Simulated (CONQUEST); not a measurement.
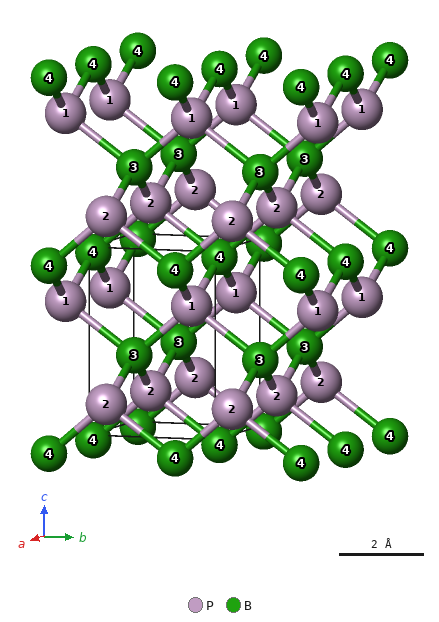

*The structure (ball-and-stick view of the cell of the calculation, repeated 2 × 2 × 2, seen slightly off an axis; atoms are numbered from 1 in the order of the input).*

Near neighbours in the crystal (not all of them lie inside the picture): P has 4 B at 1.90 to 2.15 Å; B has 4 P at 1.90 to 2.15 Å.

# Run report: BP, converge calculation (part 1 of 2)

The run: converge calculation of BP (4 atoms in the cell). Method and program: Kohn-Sham DFT of a periodic cell, PBEsol, PseudoDojo NC PBEsol (CONQUEST 1.3).

The structure derives from an entry of the Crystallography Open Database. The run did not end well. It belongs to a series of runs on one base structure; here: l_range = 8.

Log
```
Simulation cell dimensions:     6.0638 a0 x     6.0638 a0 x     8.5756 a0

      Atomic coordinates (a0)
         Atom         X         Y         Z  Species
            1    2.8848    5.9457    6.3855        1
            2    5.9167    2.9137    2.0977        1
            3    2.9030    3.1919    4.0430        2
            4    5.9349    0.1600    8.3308        2
        This calculation includes non-local pseudopotentials,
         with a maximum core radius of      6.81425162

WARNING: S range greater than L !     14.022650252413      8.000000000000

    Job title: BP
    Job to be run: static calculation

    Ground state search:
      Support functions represented with PAO basis
      1:1 PAO to SF mapping
      Non-spin-polarised electrons
      Solving for the K matrix using order N with LNV

    Integration grid size:     32 x   32 x   48

    Integration grid spacing:  0.189 a0 x 0.189 a0 x 0.179 a0

    Number of species:  2
    --------------------------------------------------------
    |   #  mass (au)  Charge (e)  SF Rad (a0)  NSF  Label  |
    --------------------------------------------------------
    |   1     30.970       5.000        7.011    4  P      |
    |   2     10.810       3.000        7.011    4  B      |
    --------------------------------------------------------
          SCF tolerance:                 0.00001000
          SCF iterations:                30
          O(N) tolerance:                0.00000100
          O(N) iterations:               60

          Density Matrix range  =  8.0000 a0
    LibXC version:  6. 2. 2
    Using the GGA functional Perdew, Burke & Ernzerhof SOL
    Using the GGA functional Perdew, Burke & Ernzerhof SOL

           radial cut-off to be used is taken to be max PAO cut-off radius for this species:    6.725484

           greatest ang. mom. for making density from PAOs:  1

           radial cut-off to be used is taken to be max PAO cut-off radius for this species:    6.814252

           greatest ang. mom. for making density from PAOs:  1
    Minimum blocs/proc is      768. Maximum blocs/proc is      768
    set_atom_dens: In set_atomic_density, electrons :      16.000000000000
    InvS: starting loop
    InvS: Iter:   1   omega:      0.89037 deltaomega:      0.89037 R:      0.23590
    InvS: Iter:   2   omega:      0.82390 deltaomega:     -0.06646 R:      0.22692
    InvS: Iter:   3   omega:      0.74375 deltaomega:     -0.08015 R:      0.21560
    InvS: Iter:   4   omega:      0.65517 deltaomega:     -0.08859 R:      0.20236
    InvS: Iter:   5   omega:      0.56436 deltaomega:     -0.09081 R:      0.18781
    InvS: Iter:   6   omega:      0.48076 deltaomega:     -0.08360 R:      0.17334
    InvS: Iter:   7   omega:      0.40312 deltaomega:     -0.07764 R:      0.15873
    InvS: Iter:   8   omega:      0.31606 deltaomega:     -0.08705 R:      0.14055
    InvS: Iter:   9   omega:      0.21103 deltaomega:     -0.10503 R:      0.11485
    InvS: Iter:  10   omega:      0.10699 deltaomega:     -0.10405 R:      0.08177
    InvS: Iter:  11   omega:      0.03504 deltaomega:     -0.07194 R:      0.04680
    InvS: Iter:  12   omega:      0.00584 deltaomega:     -0.02920 R:      0.01911
    InvS: Iter:  13   omega:      0.00109 deltaomega:     -0.00475 R:      0.00826
    InvS: Iter:  14   omega:      0.00119 deltaomega:      0.00010 R:      0.00863
    InvS: truncation error reached after  14 iterations

    Screened ion int: energy:     -12.932265953845 Ha

    new_SC_potl: Starting.  Tolerance:  0.10000E-04

    PulayMixSC: Starting Pulay mixing, A_up =  0.500 A_dn =  0.500
    PulayMixSC: Spin non-polarised calculation.

    FindDM: tol:    0.0000010000  number of L iterations:    60
    InitMcW: electrons:       16.00 orbitals:       32.00
    InitMcW: SX is           15.912594
    InitMcW: SX/no is         0.994537
    InitMcW: mubar, lambda for spin = 1 are:        -0.143263        1.104065
    McWMin: iteration   1 energy for spin 1       -1.635989 Ha mid-point:         0.500237
    McWMin: iteration   2 energy for spin 1       -1.700878 Ha mid-point:         0.498637
    McWMin: iteration   3 energy for spin 1       -1.799276 Ha mid-point:         0.496971
    McWMin: iteration   4 energy for spin 1       -1.942246 Ha mid-point:         0.495191
    McWMin: iteration   5 energy for spin 1       -2.136451 Ha mid-point:         0.492668
    McWMin: iteration   6 energy for spin 1       -2.368942 Ha mid-point:         0.487040
    McWMin: iteration   7 energy for spin 1       -2.593487 Ha mid-point:         0.473072
    McWMin: iteration   8 energy for spin 1       -2.752650 Ha mid-point:         0.441142
    McWMin: iteration   9 energy for spin 1       -2.827551 Ha mid-point:         0.384103
    McWMin: iteration  10 energy for spin 1       -2.854456 Ha mid-point:         0.337868
    McWMin: iteration  11 energy for spin 1       -2.868346 Ha mid-point:         0.331681
    McWMin: iteration  12 energy for spin 1       -2.879991 Ha mid-point:         0.346279
    McWMin: iteration  13 energy for spin 1       -2.891889 Ha mid-point:         0.371342
    McWMin: iteration  14 energy for spin 1       -2.902893 Ha mid-point:         0.400564
    McWMin: iteration  15 energy for spin 1       -2.910372 Ha mid-point:         0.425696
    McWMin: iteration  16 energy for spin 1       -2.915944 Ha mid-point:         0.442336
    McWMin: iteration  17 energy for spin 1       -2.931647 Ha mid-point:         0.465872
    McWMin: iteration  18 energy for spin 1       -2.967165 Ha mid-point:         0.516735
    McWMin: iteration  19 energy for spin 1       -2.988106 Ha mid-point:         0.528263
    McWMin: iteration  20 energy for spin 1       -2.990674 Ha mid-point:         0.550706
    McWMin: rounding error found, spin:   1        0.550706       -2.990674        0.585252       -2.988779
    McWMin: after  21 iterations, energy is        -5.977558 Ha

    earlyDM: starting
    earlyDM: iteration:   1 Energy:        -7.262734 Ha Residual:     0.551430E+02
    earlyDM: dE        -0.016525 Ha linearity:         0.010016
    earlyDM: iteration:   2 Energy:        -7.279168 Ha Residual:     0.561989E+02
    earlyDM: transition to lateDM after   2 iterations
    lateDM:  iteration:   1 Energy:        -7.279168 Ha Residual:     0.363421E+00
    lateDM: R2 is     0.597663E+00
    lateDM: Residual before electron gradient correction:     0.634361E+02
    lateDM: New residual:     0.339774E+00
    lateDM:  iteration:   2 Energy:        -7.378775 Ha Residual:     0.339774E+00
    lateDM: R2 is     0.617605E+00
    lateDM: Residual before electron gradient correction:     0.523905E+02
    lateDM: New residual:     0.250431E+00
    lateDM:  iteration:   3 Energy:        -7.297607 Ha Residual:     0.250431E+00
    lateDM: R2 is     0.503572E+00
    lateDM: Residual before electron gradient correction:     0.538483E+02
    lateDM: New residual:     0.193037E+00
    lateDM:  iteration:   4 Energy:        -7.332411 Ha Residual:     0.193037E+00
    lateDM: R2 is     0.449662E+00
    lateDM: Residual before electron gradient correction:     0.461463E+02
    lateDM: New residual:     0.153577E+00
    lateDM:  iteration:   5 Energy:        -7.227821 Ha Residual:     0.153577E+00
    lateDM: R2 is     0.381068E+00
    lateDM: Residual before electron gradient correction:     0.503324E+02
    lateDM: New residual:     0.128695E+00
    lateDM:  iteration:   6 Energy:        -7.295247 Ha Residual:     0.128695E+00
    lateDM: R2 is     0.374834E+00
    lateDM: Residual before electron gradient correction:     0.475225E+02
    lateDM: New residual:     0.122664E+00
    lateDM:  iteration:   7 Energy:        -7.252274 Ha Residual:     0.122664E+00
    lateDM: R2 is     0.344986E+00
    lateDM: Residual before electron gradient correction:     0.509855E+02
    lateDM: New residual:     0.934412E-01
    lateDM:  iteration:   8 Energy:        -7.336430 Ha Residual:     0.934412E-01
    lateDM: R2 is     0.331063E+00
    lateDM: Residual before electron gradient correction:     0.488557E+02
    lateDM: New residual:     0.889301E-01
    lateDM:  iteration:   9 Energy:        -7.314236 Ha Residual:     0.889301E-01
    lateDM: R2 is     0.294384E+00
    lateDM: Residual before electron gradient correction:     0.512659E+02
    lateDM: New residual:     0.694221E-01
    lateDM:  iteration:  10 Energy:        -7.364371 Ha Residual:     0.694221E-01
    lateDM: R2 is     0.280941E+00
    lateDM: Residual before electron gradient correction:     0.494007E+02
    lateDM: New residual:     0.660075E-01
[... 18 further cycles ...]
    lateDM:  iteration:  29 Energy:        -7.383377 Ha Residual:     0.129966E-01
    lateDM: R2 is     0.141507E+00
    lateDM: Residual before electron gradient correction:     0.452581E+02
    lateDM: New residual:     0.127876E-01
    lateDM:  iteration:  30 Energy:        -7.382170 Ha Residual:     0.127876E-01
    lateDM: R2 is     0.112498E+00
    lateDM: Residual before electron gradient correction:     0.453993E+02
    lateDM: New residual:     0.123713E-01
    lateDM:  iteration:  31 Energy:        -7.384381 Ha Residual:     0.123713E-01
    lateDM: R2 is     0.128953E+00
    lateDM: Residual before electron gradient correction:     0.455767E+02
    lateDM: New residual:     0.105955E-01
    lateDM:  iteration:  32 Energy:        -7.389244 Ha Residual:     0.105955E-01
    lateDM: R2 is     0.150686E+00
    lateDM: Residual before electron gradient correction:     0.455209E+02
    lateDM: New residual:     0.100818E-01
    lateDM:  iteration:  33 Energy:        -7.389344 Ha Residual:     0.100818E-01
    lateDM: R2 is     0.100487E+00
    lateDM: Residual before electron gradient correction:     0.454093E+02
    lateDM: New residual:     0.998781E-02
    lateDM:  iteration:  34 Energy:        -7.388101 Ha Residual:     0.998781E-02
    lateDM: R2 is     0.100066E+00
    lateDM: Residual before electron gradient correction:     0.454321E+02
    lateDM: New residual:     0.998418E-02
    lateDM:  iteration:  35 Energy:        -7.388407 Ha Residual:     0.998418E-02
    lateDM: R2 is     0.999799E-01
    lateDM: Residual before electron gradient correction:     0.455170E+02
    lateDM: New residual:     0.968054E-02
    lateDM:  iteration:  36 Energy:        -7.390755 Ha Residual:     0.968054E-02
    lateDM: R2 is     0.112799E+00
    lateDM: Residual before electron gradient correction:     0.455164E+02
    lateDM: New residual:     0.919092E-02
    lateDM:  iteration:  37 Energy:        -7.392309 Ha Residual:     0.919092E-02
    lateDM: R2 is     0.100217E+00
    lateDM: Residual before electron gradient correction:     0.455044E+02
    lateDM: New residual:     0.912366E-02
    lateDM:  iteration:  38 Energy:        -7.392043 Ha Residual:     0.912366E-02
    lateDM: R2 is     0.954432E-01
    lateDM: Residual before electron gradient correction:     0.455397E+02
    lateDM: New residual:     0.909019E-02

    lateDM: reset since failed to reduce residual after  38 iterations with energy and residual:        -7.393066 Ha     0.909019E-02

    earlyDM: starting
    earlyDM: iteration:   1 Energy:        -7.393066 Ha Residual:     0.455397E+02
    earlyDM: dE        -0.000408 Ha linearity:         0.010158
    earlyDM: iteration:   2 Energy:        -7.393468 Ha Residual:     0.455551E+02
    earlyDM: transition to lateDM after   2 iterations
    lateDM:  iteration:   1 Energy:        -7.393468 Ha Residual:     0.901373E-02
    lateDM: R2 is     0.949935E-01
    lateDM: Residual before electron gradient correction:     0.455413E+02
    lateDM: New residual:     0.901138E-02
    lateDM:  iteration:   2 Energy:        -7.393126 Ha Residual:     0.901138E-02
    lateDM: R2 is     0.949129E-01
    lateDM: Residual before electron gradient correction:     0.453998E+02
    lateDM: New residual:     0.799039E-02
    lateDM:  iteration:   3 Energy:        -7.392199 Ha Residual:     0.799039E-02
    lateDM: R2 is     0.897010E-01
    lateDM: Residual before electron gradient correction:     0.453737E+02
    lateDM: New residual:     0.795397E-02
    lateDM:  iteration:   4 Energy:        -7.390413 Ha Residual:     0.795397E-02
    lateDM: R2 is     0.889411E-01
    lateDM: Residual before electron gradient correction:     0.451968E+02
    lateDM: New residual:     0.741322E-02
    lateDM:  iteration:   5 Energy:        -7.391906 Ha Residual:     0.741322E-02
    lateDM: R2 is     0.867487E-01
    lateDM: Residual before electron gradient correction:     0.451552E+02
    lateDM: New residual:     0.737479E-02
    lateDM:  iteration:   6 Energy:        -7.390123 Ha Residual:     0.737479E-02
    lateDM: R2 is     0.855390E-01
    lateDM: Residual before electron gradient correction:     0.450445E+02
    lateDM: New residual:     0.668162E-02
    lateDM:  iteration:   7 Energy:        -7.393213 Ha Residual:     0.668162E-02
    lateDM: R2 is     0.841328E-01
    lateDM: Residual before electron gradient correction:     0.450972E+02
    lateDM: New residual:     0.657596E-02
    lateDM:  iteration:   8 Energy:        -7.390734 Ha Residual:     0.657596E-02
    lateDM: R2 is     0.802416E-01
    lateDM: Residual before electron gradient correction:     0.447588E+02
    lateDM: New residual:     0.602678E-02
    lateDM:  iteration:   9 Energy:        -7.394724 Ha Residual:     0.602678E-02
    lateDM: R2 is     0.805717E-01
    lateDM: Residual before electron gradient correction:     0.448540E+02
    lateDM: New residual:     0.579346E-02
    lateDM:  iteration:  10 Energy:        -7.392082 Ha Residual:     0.579346E-02
    lateDM: R2 is     0.747810E-01
    lateDM: Residual before electron gradient correction:     0.446111E+02
    lateDM: New residual:     0.534079E-02
    lateDM:  iteration:  11 Energy:        -7.395447 Ha Residual:     0.534079E-02
    lateDM: R2 is     0.907865E-01
    lateDM: Residual before electron gradient correction:     0.446259E+02
    lateDM: New residual:     0.525947E-02
    lateDM:  iteration:  12 Energy:        -7.395487 Ha Residual:     0.525947E-02
    lateDM: R2 is     0.725564E-01
    lateDM: Residual before electron gradient correction:     0.449037E+02
    lateDM: New residual:     0.514931E-02
    lateDM:  iteration:  13 Energy:        -7.393614 Ha Residual:     0.514931E-02
    lateDM: R2 is     0.716727E-01
    lateDM: Residual before electron gradient correction:     0.448111E+02
    lateDM: New residual:     0.509530E-02
    lateDM:  iteration:  14 Energy:        -7.394275 Ha Residual:     0.509530E-02
    lateDM: R2 is     0.741572E-01
    lateDM: Residual before electron gradient correction:     0.446659E+02
    lateDM: New residual:     0.485401E-02
    lateDM:  iteration:  15 Energy:        -7.395463 Ha Residual:     0.485401E-02
    lateDM: R2 is     0.712663E-01
    lateDM: Residual before electron gradient correction:     0.448774E+02
    lateDM: New residual:     0.475864E-02
    lateDM:  iteration:  16 Energy:        -7.394290 Ha Residual:     0.475864E-02
    lateDM: R2 is     0.740956E-01
    lateDM: Residual before electron gradient correction:     0.450928E+02
    lateDM: New residual:     0.470514E-02
    lateDM:  iteration:  17 Energy:        -7.393130 Ha Residual:     0.470514E-02
    lateDM: R2 is     0.686330E-01
    lateDM: Residual before electron gradient correction:     0.450266E+02
    lateDM: New residual:     0.469171E-02
    lateDM:  iteration:  18 Energy:        -7.393529 Ha Residual:     0.469171E-02
    lateDM: R2 is     0.690072E-01
    lateDM: Residual before electron gradient correction:     0.448878E+02
    lateDM: New residual:     0.454976E-02
    lateDM:  iteration:  19 Energy:        -7.394615 Ha Residual:     0.454976E-02
    lateDM: R2 is     0.701303E-01
    lateDM: Residual before electron gradient correction:     0.449683E+02
    lateDM: New residual:     0.450512E-02
    lateDM:  iteration:  20 Energy:        -7.394313 Ha Residual:     0.450512E-02
    lateDM: R2 is     0.673856E-01
    lateDM: Residual before electron gradient correction:     0.452736E+02
```

Hardware: the CONQUEST run behind this was stopped at its time limit on one thread of AMD EPYC (Zen 3). Command: `OMP_NUM_THREADS=1 Conquest`.
